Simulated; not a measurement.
**Single-point calculation of ZnS (part 2 of 2)**

ZnS (slab, 20 atoms in the cell); DFT PBEsol, scalar-relativistic, plane waves, PAW, no spin polarisation; cutoff 420 eV, 6×5×1 k-mesh, Gaussian smearing of 0.05 eV. The structure derives from an entry of the Crystallography Open Database. It belongs to a series of runs on one base structure; here: (2 1 0) slab cut from the bulk.

Geometry of the input (Å; fractional positions):
```
5.3565  0.0000  0.0000
-2.6783  5.9888  0.0000
0.0000  0.0000  26.3787
S  0.1000  0.7000  0.2843
Zn 0.7000  0.4000  0.3070
S  0.8000  0.1000  0.3297
Zn 0.4000  0.8000  0.3524
S  0.5000  0.5000  0.3751
Zn 0.1000  0.2000  0.3978
S  0.2000  0.9000  0.4205
Zn 0.8000  0.6000  0.4432
S  0.9000  0.3000  0.4659
Zn 0.5000  0.0000  0.4886
S  0.6000  0.7000  0.5114
Zn 0.2000  0.4000  0.5341
S  0.3000  0.1000  0.5568
Zn 0.9000  0.8000  0.5795
S  0.0000  0.5000  0.6022
Zn 0.6000  0.2000  0.6249
S  0.7000  0.9000  0.6476
Zn 0.3000  0.6000  0.6703
S  0.4000  0.3000  0.6930
Zn 0.0000  0.0000  0.7157
```

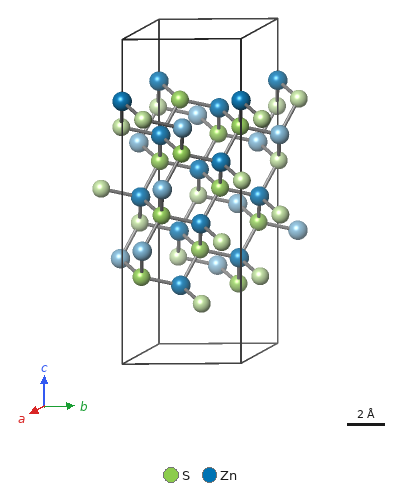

Fig. 1: The structure (ball-and-stick view of the cell of the calculation, with the vacuum cut short, seen slightly off an axis; neighbours outside the cell are drawn fainter). An atom can appear more than once, as a periodic image.

Output, continued
```
--- Per-component energies (eV) ---
  E_band       = -1073.985125
  E_kinetic    = 2374.205202
  E_local      = -139750.100048  (includes V_loc(G=0)·N_el)
  E_nonlocal   = 6439.793766
  E_hartree    = 67632.367297
  E_xc         = -2312.063274
  E_vxc        = -1390.709244  (∫ρ·V_xc dr)
  E_paw        = -23750.479813  (= ΣΔE_a)
  E_vpaw       = -4010.425893  (= ΣTr[D̂ρ^β])
  E_aug_tail   = -0.003663  (compensation charges beyond the density's cutoff)
  E_efield     = 0.016257  (sawtooth field / dipole correction)
  E_vefield    = -1.465577  (∫n·V_field dr)
  E_ewald      = 47689.776312
  E_core_change = 8.593042  (= ΣΔE_core)
  E_smearing   = -0.026703  (= −TS)
  E_closure    = -0.000000  (closes the sum)
  Σ components = -41667.921625   (vs F -41667.921625, Δ=0.00e0)
--- Forces (eV/Å), atoms counted from 1 ---
  atom   1  S     -0.54714527    -0.34348310     0.11942154
  atom   2  Zn     1.41829185     0.71652018     0.81343272
  atom   3  S     -0.13953866    -0.22236133    -0.20073954
  atom   4  Zn    -0.22034914     0.07316637    -0.61466295
  atom   5  S     -0.17344191    -0.22147987     0.04716951
  atom   6  Zn    -0.17647873    -0.05550522    -0.47564913
  atom   7  S     -0.06039621    -0.00193616     0.44947437
  atom   8  Zn     0.14501862     0.04767808    -0.32335326
  atom   9  S      0.00047650     0.03789079     0.45650366
  atom  10  Zn    -0.07753485     0.00728462    -0.36278598
  atom  11  S     -0.02515764    -0.00845046     0.30731712
  atom  12  Zn     0.04636141    -0.03650053    -0.35694563
  atom  13  S     -0.00910258    -0.06153020     0.22046496
  atom  14  Zn     0.10592603    -0.02800616    -0.42568393
  atom  15  S     -0.22158618     0.17315004     0.51171613
  atom  16  Zn    -0.32503356     0.12556248    -0.14885115
  atom  17  S     -0.43772470    -0.13251921     0.59892701
  atom  18  Zn     0.50530596    -0.56724220    -0.73516825
  atom  19  S     -0.26197745     0.17865431     0.84643822
  atom  20  Zn     0.45409950     0.31910165    -0.72700558
  max |Σ_I F_I| component: 1.98e-5 eV/Å
--- Stress (GPa, compression-positive) ---
       -0.683558      -0.284347      -0.237196
       -0.284347      -0.751764       0.028717
       -0.237196       0.028717      -0.351839
  P = ⅓ Tr σ = -0.5957 GPa (-5.957 kbar)
--- Band table (eV; the first three rows and the last of 16) ---
  k-point 0: bands = ["-14.0317", "-13.4407", "-13.1214", "-12.8369", "-12.6684", "-12.5832", "-12.3731", "-12.1130", "-11.3579", "-10.6193", "-7.5532", "-7.5392", "-7.4446", "-7.4262", "-7.4144", "-7.2914", "-7.2675", "-7.2124", "-7.1888", "-7.1756", "-7.1614", "-7.1410", "-7.1124", "-7.0790", "-7.0552", "-6.9957", "-6.9684", "-6.9313", "-6.8913", "-6.8425", "-6.8274", "-6.7611", "-6.7249", "-6.7224", "-6.6482", "-6.5901", "-6.5785", "-6.5276", "-6.5098", "-6.4269", "-6.3953", "-6.3624", "-6.3093", "-6.3069", "-6.2372", "-6.1325", "-6.1101", "-6.0719", "-6.0570", "-5.9772", "-5.9646", "-5.9165", "-5.8802", "-5.8743", "-5.8472", "-5.6753", "-5.6042", "-5.5944", "-5.5664", "-5.5007", "-5.4403", "-5.4039", "-5.1491", "-4.9612", "-4.7896", "-4.4658", "-4.1532", "-3.9303", "-3.8460", "-3.4697", "-3.3546", "-3.2613", "-3.2233", "-3.1339", "-2.8491", "-2.7110", "-2.4926", "-2.4348", "-2.2973", "-2.1359", "-1.9484", "-1.7884", "-1.4972", "-1.4300", "-1.0307", "-0.7878", "-0.6028", "-0.4002", "-0.0816", "0.1658", "0.3692", "1.3168", "2.1923", "2.7809", "3.1071", "3.4910", "3.8803", "3.9027", "4.1258", "4.4218", "4.5720", "4.6426", "4.6902", "4.9852", "5.0568", "5.1082", "5.2964", "5.3594", "5.5390", "5.6633"]
  k-point 1: bands = ["-13.9616", "-13.4093", "-13.1522", "-12.8608", "-12.6655", "-12.6103", "-12.3899", "-12.1520", "-11.3602", "-10.6417", "-7.5584", "-7.5327", "-7.4560", "-7.4343", "-7.4144", "-7.3058", "-7.2670", "-7.2269", "-7.1846", "-7.1786", "-7.1666", "-7.1407", "-7.1119", "-7.0904", "-7.0590", "-7.0099", "-6.9771", "-6.9534", "-6.8976", "-6.8540", "-6.8226", "-6.8130", "-6.7517", "-6.7156", "-6.6693", "-6.5996", "-6.5798", "-6.5552", "-6.5147", "-6.4333", "-6.4017", "-6.3858", "-6.3539", "-6.2825", "-6.2442", "-6.1486", "-6.1238", "-6.0877", "-6.0477", "-6.0077", "-5.9541", "-5.9184", "-5.8852", "-5.8826", "-5.8466", "-5.6869", "-5.6320", "-5.5868", "-5.5503", "-5.5093", "-5.4474", "-5.2580", "-5.1018", "-4.8526", "-4.6882", "-4.3629", "-4.0042", "-3.7518", "-3.6329", "-3.5428", "-3.4681", "-3.1981", "-3.0530", "-3.0014", "-2.8367", "-2.7040", "-2.5078", "-2.4199", "-2.2511", "-2.1303", "-1.9229", "-1.7341", "-1.6788", "-1.4683", "-1.2125", "-0.9775", "-0.6349", "-0.4068", "-0.0711", "0.1635", "0.2884", "1.3171", "2.5295", "2.8083", "3.2369", "3.4452", "3.6273", "3.8523", "3.9801", "4.0775", "4.1818", "4.3480", "4.5205", "4.7696", "4.8275", "5.0305", "5.1193", "5.2815", "5.3830", "5.5293"]
  k-point 2: bands = ["-13.7896", "-13.4590", "-13.1440", "-12.9198", "-12.6768", "-12.6273", "-12.4207", "-12.2177", "-11.3627", "-10.6777", "-7.5537", "-7.5329", "-7.4794", "-7.4578", "-7.4096", "-7.3239", "-7.2748", "-7.2704", "-7.1839", "-7.1731", "-7.1543", "-7.1391", "-7.1250", "-7.0978", "-7.0666", "-7.0444", "-7.0036", "-6.9636", "-6.9256", "-6.8639", "-6.8259", "-6.8144", "-6.7846", "-6.7253", "-6.6804", "-6.6191", "-6.6013", "-6.5687", "-6.5140", "-6.4686", "-6.4231", "-6.4027", "-6.3783", "-6.2945", "-6.2487", "-6.1758", "-6.1164", "-6.1056", "-6.0576", "-6.0181", "-5.9659", "-5.9250", "-5.8970", "-5.8789", "-5.8443", "-5.7343", "-5.6614", "-5.5999", "-5.5685", "-5.4971", "-5.4541", "-5.1536", "-5.0374", "-4.6503", "-4.4108", "-4.1241", "-3.8606", "-3.6480", "-3.4045", "-3.3513", "-3.1822", "-3.1413", "-3.0821", "-2.8730", "-2.7306", "-2.6012", "-2.4868", "-2.4181", "-2.2547", "-2.1222", "-2.0114", "-1.8628", "-1.7467", "-1.5537", "-1.3997", "-1.2136", "-0.7935", "-0.4519", "-0.2115", "0.1421", "0.3288", "1.3038", "2.6950", "2.9289", "3.0302", "3.2908", "3.5405", "3.6755", "3.7759", "3.9442", "4.0803", "4.1976", "4.3081", "4.5217", "4.5815", "4.7705", "4.8948", "5.1384", "5.1901", "5.4169"]
  k-point 15: bands = ["-13.6737", "-13.3673", "-13.1114", "-12.9242", "-12.6896", "-12.6611", "-12.4446", "-12.2698", "-11.4115", "-10.6704", "-7.5456", "-7.4899", "-7.4446", "-7.4299", "-7.3592", "-7.3060", "-7.2704", "-7.2432", "-7.1990", "-7.1697", "-7.1339", "-7.1172", "-7.1014", "-7.0777", "-7.0349", "-7.0142", "-6.9562", "-6.9191", "-6.9057", "-6.8677", "-6.8374", "-6.8004", "-6.7415", "-6.7026", "-6.6653", "-6.6414", "-6.5896", "-6.5077", "-6.4839", "-6.4558", "-6.4257", "-6.3860", "-6.3284", "-6.2956", "-6.2427", "-6.1896", "-6.1281", "-6.1168", "-6.0390", "-6.0093", "-5.9895", "-5.9534", "-5.9120", "-5.8921", "-5.8623", "-5.8342", "-5.7948", "-5.6580", "-5.5741", "-5.5514", "-5.5037", "-5.4554", "-5.3819", "-5.1640", "-4.8944", "-4.5311", "-4.3782", "-4.0867", "-3.7771", "-3.5664", "-3.2563", "-3.2271", "-3.0275", "-2.8084", "-2.5429", "-2.2687", "-2.2096", "-2.1368", "-1.9681", "-1.8023", "-1.7257", "-1.6333", "-1.4871", "-1.3733", "-1.1837", "-1.0821", "-0.6335", "-0.5123", "-0.1258", "0.2269", "0.2758", "1.3168", "2.6535", "2.8742", "3.3671", "3.6380", "4.0634", "4.1810", "4.3229", "4.5221", "4.7450", "4.8130", "5.0319", "5.0617", "5.1980", "5.4274", "5.5353", "5.6928", "5.8052", "6.0056"]
```

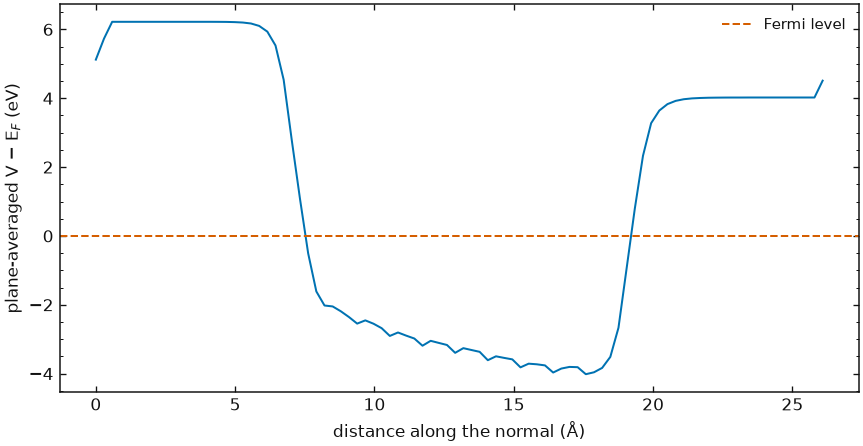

Fig. 2: Plane average of the electrostatic potential energy of an electron across the cell, from the Fermi level. The vacuum level lies 4.02 eV above the Fermi level on the upper side and 6.22 eV on the lower.

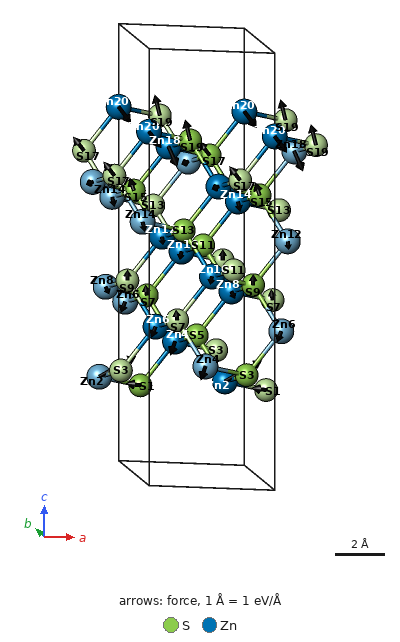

Fig. 3: Forces on the atoms as black arrows (ball-and-stick view of the cell of the calculation, with the vacuum cut short, seen slightly off an axis; neighbours outside the cell are drawn fainter; atoms are numbered from 1 in the order of the input). The largest act on Zn2 (1.79 eV/Å); Zn18 (1.06 eV/Å); Zn20 (0.91 eV/Å); S19 (0.90 eV/Å), among others. The geometry is not a stationary point of this energy.

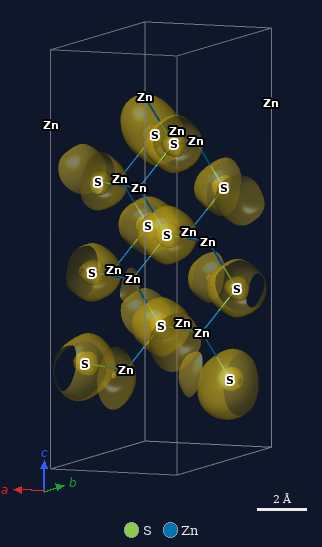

Fig. 4: Isosurface of the ELF at 0.65 (yellow), seen at an oblique angle. Only the valence region is drawn (cores and ρ < 0.01 e/Å³ removed). Sticks mark near contacts. Along the contacts the grid gives the following. Zn–S (2.32 Å): the ELF is about 0.60 at the midpoint; a polar contact without a shared pair, in a metal. In a PAW calculation such maps are meaningful between the atoms, not at the nuclei.

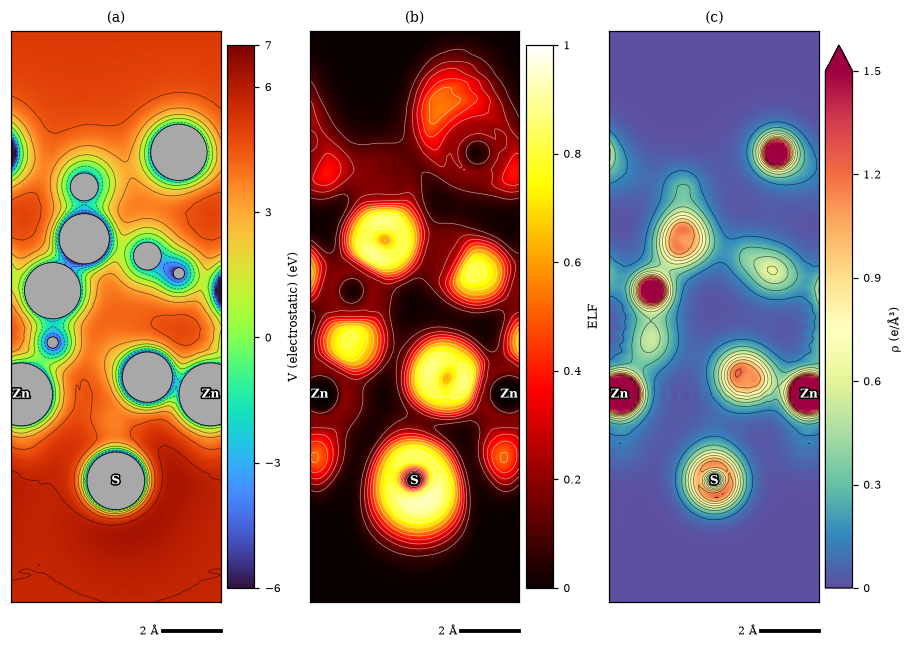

Fig. 5: (a) electrostatic potential energy of an electron; (b) ELF; (c) valence pseudo-density on the (100) plane of the calculation cell, a cut from vacuum to vacuum. Grey discs, where drawn, cover atomic cores. The density dies away to nearly zero in the vacuum.

The PBEsol single point behind this (20 atoms in its input) took 95 s of wall time on 2 threads of Intel Xeon 6975P-C (Granite Rapids), with a peak memory of 2 GiB. Command: `dft run input.yaml --threads 2 --pin off --max-ram 5120MiB --backend cpu --events-out ev --progress --plain --runs-dir out`. The host was shared, so the time is rough. The program was a development build.
